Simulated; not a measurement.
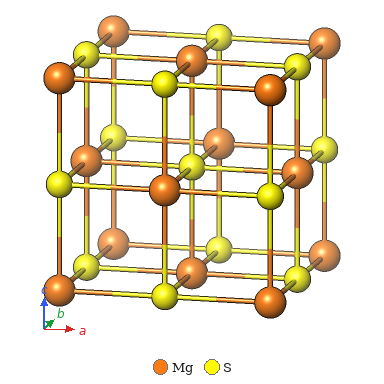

System: MgS, space group Fm-3m (No. 225). The picture shows the conventional cell.

Structure:
```cif
data_structure
_symmetry_space_group_name_H-M 'P 1'
_symmetry_Int_Tables_number 1
_cell_length_a 3.6794
_cell_length_b 3.6794
_cell_length_c 3.6794
_cell_angle_alpha 60.000
_cell_angle_beta 60.000
_cell_angle_gamma 60.000
_cell_volume 35.22
loop_
_atom_site_label
_atom_site_type_symbol
_atom_site_fract_x
_atom_site_fract_y
_atom_site_fract_z
_atom_site_occupancy
Mg1 Mg 0.00000 0.00000 0.00000 1
S1 S 0.50000 0.50000 0.50000 1
```

How it was computed, with an electronic-structure code: periodic Kohn-Sham DFT of a crystal at fixed atoms, scaled to the stated factor times the given cell; pressure positive in compression, energy less spherical unpolarised free atoms. Level: PBE.

- method: all-electron LAPW
- relativity: scalar
- k mesh: 8×8×8
- occupations: Fermi–Dirac
- smearing width: 0.01 eV
- basis error target: 0.25 (meV/atom)
- nucleus: Gaussian

V(given) is 17.61 Å³/atom.

Predict the energy less free atoms and pressure against V/V(given). The V/V(given) takes the values 0.94, 0.98, 0.99, 1.01, 1.02, 1.04.

A third-order Birch–Murnaghan fit gives V0 = 17.88 Å³/atom, B0 = 73.6 GPa and B′ = 4.2. The energy less free atoms is −4.2104 eV/atom at V/V(given) 0.94 and −4.2338 eV/atom at 1.04; the lowest computed point is at V/V(given) 1.02 (−4.2361 eV/atom). The pressure falls from 6.658 GPa at V/V(given) 0.94 to −1.697 GPa at 1.04, and changes sign near 1.02.

| V/V(given) | energy less free atoms (eV/atom) | pressure (GPa) |
| --- | --- | --- |
| 0.94 | −4.2104 | 6.658 |
| 0.98 | −4.2309 | 2.805 |
| 0.99 | −4.2335 | 1.958 |
| 1.01 | −4.2360 | 0.385 |
| 1.02 | −4.2361 | −0.344 |
| 1.04 | −4.2338 | −1.697 |

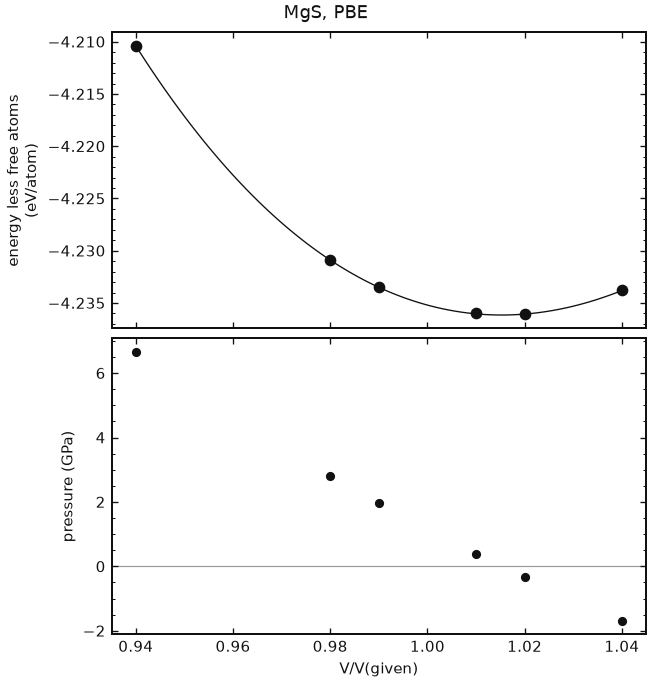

Timing: 6 timed runs behind this (inputs of 2 atoms) needed 4.6 to 5 s of wall time each (median 4.8 s), on one thread of Arm Neoverse V2. Launch command: `dft run input.yaml --threads 1 --pin off --max-ram 3072MiB --backend cpu --events-out ev --progress --plain --runs-dir out`. The hosts were shared, and the program was a development build.
